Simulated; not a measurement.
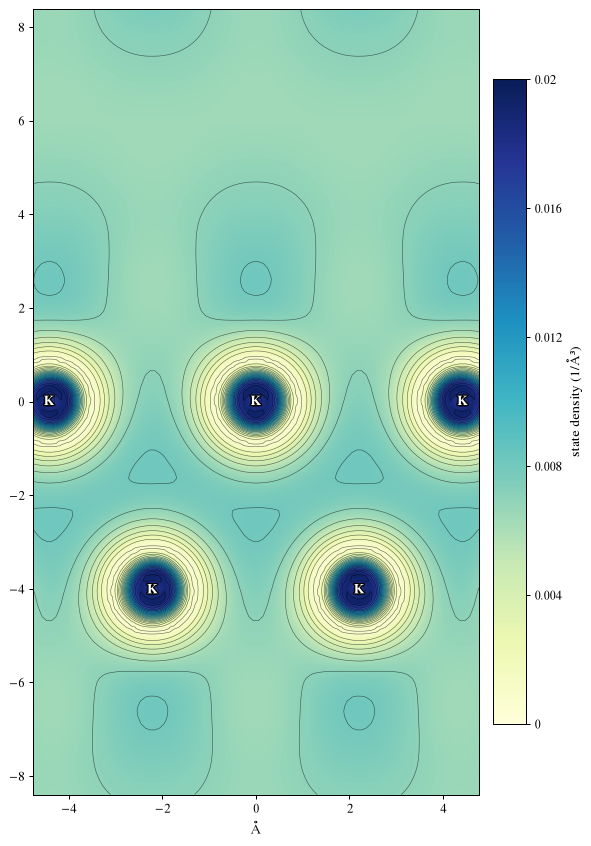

Figure 1: K. Density of the Kohn–Sham states from −1.2 to 0.0 eV about the Fermi level (the filled states just under the Fermi level), scaled to one electron a cell: a map on the (100) plane of the conventional cell.

Space group I4_1/amd. This isn't the usual form at ambient conditions. The cell comes from a database of computed structures, not from a measurement.

These are results of DFT PBE, scalar-relativistic, plane waves, PAW, not measurements.

Core electrons are frozen (PAW), so the fields are smoothed inside the atomic spheres.

Input file:

```
crystal:
  lattice:
    - [0.0, -4.4162180942, 0.0]
    - [4.4162180942, 0.0, 0.0]
    - [-2.2081090471, 2.2081090471, 8.0458679461]
  atoms:
    - { symbol: K, position: [0.25, 0.75, 0.5] }
    - { symbol: K, position: [0.5, 0.5, 0.0] }
basis:
  ecutwfc: 420
  fft_grid_basis: typed
kpoints:
  mp_grid: { grid: [8, 8, 8] }
hamiltonian:
  xc: pbe
  pseudopotentials: { kind: paw }
scf:
  occupations: { method: gaussian, width: 0.05 }
  n_extra_bands: 6
output:
  forces: true
  stress: false
  eigenvalues: true
  bader: false
  write_density: false
  volumetric_format: npy
  band_densities:
    - { e_range: [-0.25, 0.25] }
    - { e_range: [-1.2, 0.0] }
    - { e_range: [0.0, 1.2] }
    - { e_range: [-15.86, -15.72] }
  dos:
    e_range: [-30, 8]
    de: 0.02
    method: { smearing: { sigma: 0.03, scheme: gaussian } }
    projected: { site_lists: { K: [K] } }
checkpoint:
  read: start.run
  write: ck
  compress: false
  write_wavefunctions: false
  write_every: 100000
```

Command:

```sh
dft run input.yaml --threads 1 --pin off --max-ram 2560MiB --backend cpu --events-out ev --progress --plain --runs-dir out
```

The picture shows the conventional cell (a = 4.42 Å, b = 4.42 Å, c = 16.09 Å, α = 90.00°, β = 90.00°, γ = 90.00°).

Which atoms and orbitals make up these states?

Answer. Projected on a minimal set of atomic orbitals (Löwdin), they are K 4s (over 95 %).

Cost of the run: 12 s on 1 thread of Arm Neoverse N1 (shared host), peak memory 0.4 GiB.
